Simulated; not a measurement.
## Electronic structure of Co$_{12}$H (slab) in real space

```yaml
crystal:
  lattice:
    - [4.98754, 0.00000, 0.00000]
    - [-2.49377, 4.31933, 0.00000]
    - [0.00000, 0.00000, 23.03307]
  atoms:
    - { symbol: Co, position: [0.16667, 0.33333, 0.36903] }
    - { symbol: Co, position: [0.16667, 0.83333, 0.36903] }
    - { symbol: Co, position: [0.66667, 0.33333, 0.36903] }
    - { symbol: Co, position: [0.66667, 0.83333, 0.36903] }
    - { symbol: Co, position: [0.33333, 0.16667, 0.45524] }
    - { symbol: Co, position: [0.33295, 0.66647, 0.45490] }
    - { symbol: Co, position: [0.83353, 0.16705, 0.45490] }
    - { symbol: Co, position: [0.83353, 0.66647, 0.45490] }
    - { symbol: Co, position: [0.16632, 0.33368, 0.54107] }
    - { symbol: Co, position: [0.16632, 0.83264, 0.54107] }
    - { symbol: Co, position: [0.66736, 0.33368, 0.54107] }
    - { symbol: Co, position: [0.66667, 0.83333, 0.54087] }
    - { symbol: H, position: [0.66667, 0.83333, 0.60620] }
```

Spin-polarised.

These are results of DFT PBE, scalar-relativistic, plane waves, PAW, not measurements.

The density is the valence pseudo-density of a PAW calculation; it isn't the true density close to the nuclei.

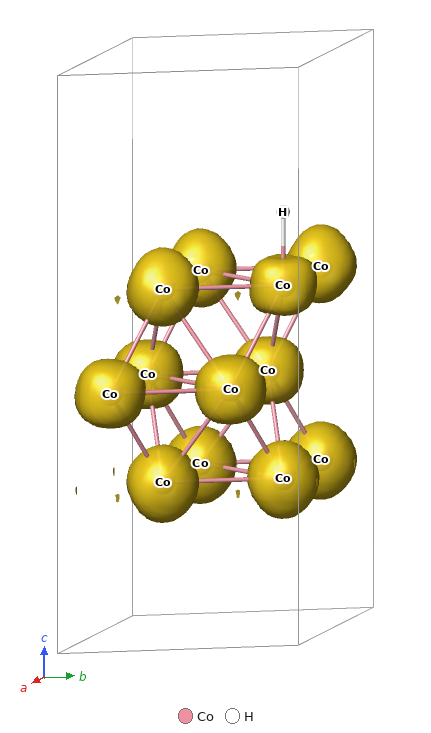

Figure 1. Isosurface of the spin density (up minus down) at +0.2 e/Å³ (yellow), seen slightly off an axis. Sticks mark near contacts.

Question: Where is the spin, and how is it ordered?

Answer: The largest spin moments sit on Co: +1.8 μB (×11) and +1.1 μB in one cell of 13 atoms: parallel main moments (a ferromagnetic arrangement) in this solution. The cell of the calculation (13 atoms) carries 20.4 μB of net spin moment.

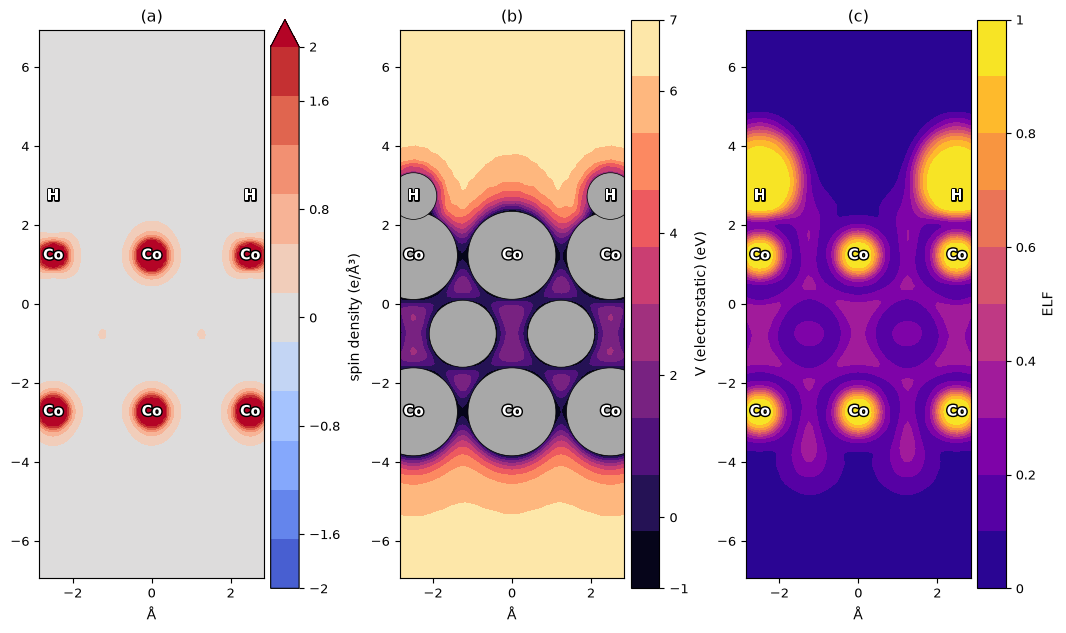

Figure 2. (a) magnetisation density (up minus down); (b) electrostatic potential (local pseudopotential plus Hartree) felt by an electron; (c) electron localisation function on the (010) plane of the calculation cell, a cut from vacuum to vacuum. Grey discs cover the atomic cores in the potential map.

Question: Describe what can be read from this map.

Answer: Atoms in the plane: Co and H. Atoms just off the plane (Co, 0.7 Å away) can leave unmarked features too. Co–H (1.50 Å): the ELF climbs to about 1 towards the hydrogen. Co–Co (2.49 Å): the ELF is about 0.25 at the midpoint; no shared electron pair shows on this line. The features right at Co lie inside the PAW spheres, where the map follows smoothed inner orbitals and isn't to be read closely.

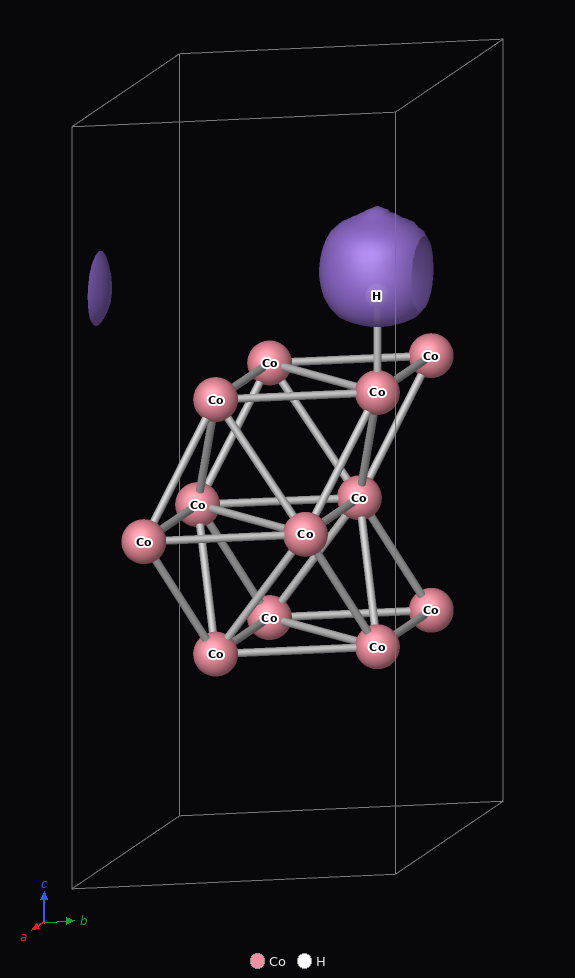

Figure 3. Isosurface of the ELF at 0.75 (purple), seen slightly off an axis. Only the valence region is drawn (cores and ρ < 0.01 e/Å³ removed). Sticks mark near contacts.

Question: Identify the bonds, lone pairs and shells in this picture.

Answer: The ELF exceeds this value in one region around a hydrogen nucleus, counted in one cell of 13 atoms. Counts are for one cell; the picture repeats the cell along the surface. Along the contacts the grid gives the following. Co–Co (2.45 Å): the ELF is about 0.25 at the midpoint: no shared electron pair shows on this line.

Question: Metal or insulator at this level of theory?

Answer: It is metallic or semimetallic at this level of theory: no gap opens.

The PBE relaxation behind this (13 atoms in its input) took 3.6 min on 4 threads of AMD EPYC (Zen 3), with a peak memory of 2 GiB. Command: `dft run input.yaml --threads 4 --pin off --max-ram 10240MiB --backend cpu --events-out ev --progress --plain --runs-dir out`. The host was shared with other jobs. The program was a development build.
